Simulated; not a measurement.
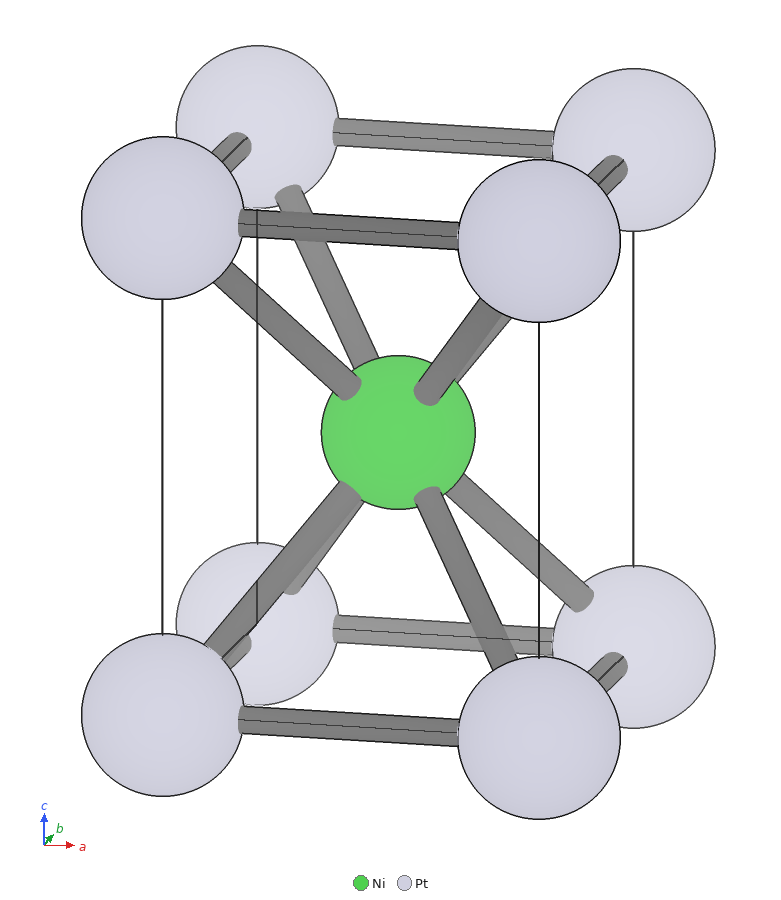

Ball-and-stick representation of a periodic structure, projected slightly off an axis. The wireframe shows the conventional unit cell.

Read off the composition.

Answer. NiPt. The cell holds 1 Ni, 1 Pt, counting shared atoms by their share.

Which known structure type is this?

Answer. CuAu (L1₀) type.

Describe the connectivity.

Answer. The bonds build a three-dimensional framework.

The model was built from a structure listed in the Materials Project. Earlier steps of the study may have refined or changed the cell and positions. A calculation with the program used it as input.

At this level of theory the cell isn't at rest (stretched, at -6 GPa), so its distances can differ from those at equilibrium, the more so the softer the solid.

Run time: the PBEsol single point behind this (2 atoms in its input) took 46 s (wall time) on one thread (processor not recorded). The program was a development build.
